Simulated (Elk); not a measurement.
## Energy of Au along an even scaling of the cell

System: Au (Fm-3m, 1 atom in the cell).
Method: Kohn-Sham DFT of a periodic cell, PBEsol, APW+lo converged, no spin polarisation (Elk 11.2.3 (patched build)).

The 7 runs differ only in the geometry, by an even scaling of the cell at fixed fractional positions. The structure derives from an entry of the Crystallography Open Database.

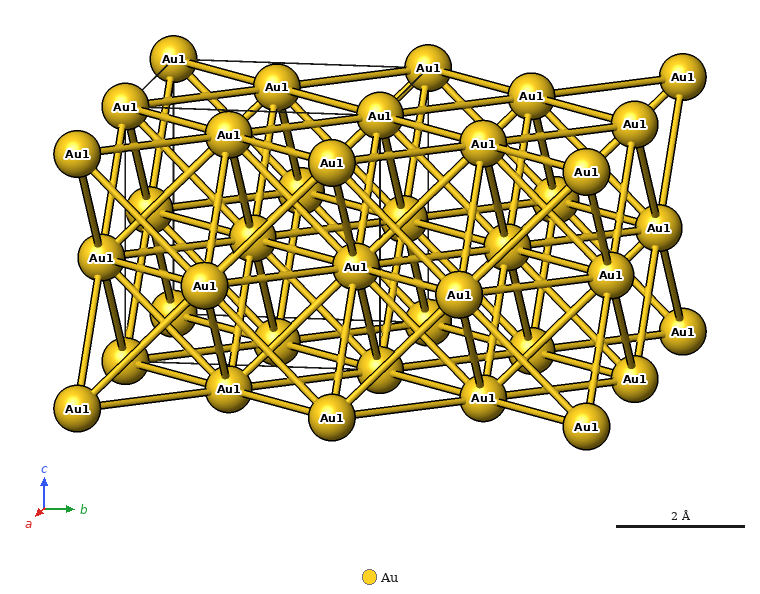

Figure 1. The structure of run 4 (ball-and-stick view of the cell 4 times as large as that of the calculation, set on its symmetry axes, repeated 2 × 2 × 1, seen slightly off an axis; atoms are numbered from 1 in the order of the input). An atom can appear more than once, as a periodic image.

## Input of run 4
```
tasks
  0

xctype
  22

rgkmax
  10.0

gmaxvr
  20.0

lmaxapw
  10

lmaxo
  8

nrmtscf
  1.5

nxlo
  2

lorbcnd
  .true.

nempty
  8

epspot
  1e-06

epsengy
  1e-05

maxscl
  120

stype
  3

swidth
  0.001837466

tforce
  .true.

sppath
  './'

avec
  0.00000000000 3.84559266361 3.84559266361
  3.84559266361 0.00000000000 3.84559266361
  3.84559266361 3.84559266361 0.00000000000

atoms
  1
  'Au.in'
  1
  0.0000000000 0.0000000000 0.0000000000   0.000 0.000 0.000

ngridk
  11 11 11
```

Command:
```bash
OMP_NUM_THREADS=2 elk
```

Lattice vectors (Å) and fractional positions of run 4:
```
   0.000000    2.035000    2.035000
   2.035000    0.000000    2.035000
   2.035000    2.035000    0.000000
Au  0.000000  0.000000  0.000000
```

Run 6 has the same physical settings and fractional positions; its lattice vectors (Å) are:
```
   0.000000    2.061779    2.061779
   2.061779    0.000000    2.061779
   2.061779    2.061779    0.000000
```

## Results, with one run withheld

```csv
run,volume per atom (Å³),"free energy per atom, from the lowest run given (meV)"
1,15.843,50.39
2,16.181,23.94
3,16.518,7.59
4,16.855,0.00
5,17.192,0.26
6,17.529,?
7,17.866,20.44
```

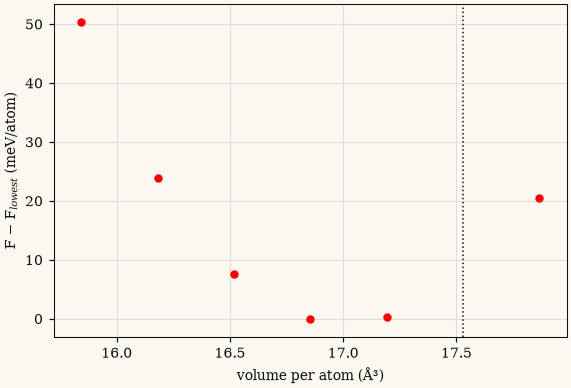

Figure 2. Free energy per atom of the runs given; the dotted line marks run 6.

What should run 6 give?

A cubic polynomial in V^(−2/3) (the Birch–Murnaghan form), fitted to the 6 runs given, misses them by at most 0.02 meV per atom. With x = V^(−2/3) − 0.15293 Å⁻², it reads F = 2.0422 + 3245.5 x + 9.3984e+05 x² + 4.0784e+06 x³ (meV per atom). At run 6 it gives 7.32 meV per atom, and the run itself gives 7.32. The fit has its minimum at 17.012 Å³ per atom, where V d²F/dV² gives 176 GPa: the bulk modulus at this level, since symmetry fixes the shape and the positions.

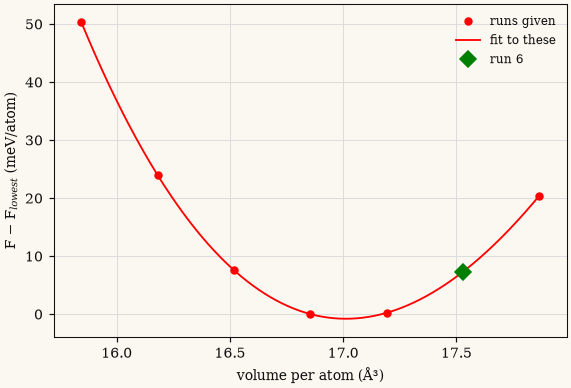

Figure 3. The fit and the withheld run.

## End of the output (run 6)
```
[...]
 exchange                    :     -354.76190551170
 correlation                 :     -5.4465742400780
 electron entropic           :    -0.39344859739261E-04
 total energy                :     -19042.659014198



Charges :
 core                        :    48.00000000
 valence                     :    31.00000000
 interstitial                :    1.441739291
 muffin-tins (core leakage)
  species : 1 (Au)
   atom 1                    :    77.55826071     (  0.3762151042E-03)
 total in muffin-tins        :    77.55826071
 total calculated charge     :    78.99993734
 total charge                :    79.00000000
 error                       :   0.6265625890E-04

┌──────────────────────────────┐
│ Self-consistent loop stopped │
└──────────────────────────────┘

Warning : core states of species 1 leak from the muffin-tin :   0.3762151042E-03

Wrote STATE.OUT

Warning : forces can be off the total's slope at a low rgkmax or by a GGA

Forces :
 species :    1 (Au)
  atom :    1
   Hellmann-Feynman          :     0.00000000   -0.00000000   -0.00000000
   IBS                       :    -0.00000000    0.00000000    0.00000000
   total force               :     0.00000000    0.00000000    0.00000000
   total magnitude           :     0.00000000
```

The program warns: core states of species 1 leak from the muffin-tin; forces can be off the total's slope: 2 to 8 per cent in diamond at rgkmax 7 and under, 4e-4 Ha/bohr in iron by PBE: check them with a larger rgkmax. Spin–orbit coupling is left out, which matters for Au.

Timing: 7 timed runs behind this (PBEsol equation of state) needed 20 to 21 s of wall time each (median 20 s), on 2 threads of Arm Neoverse V2. The hosts were shared, so the times are rough.
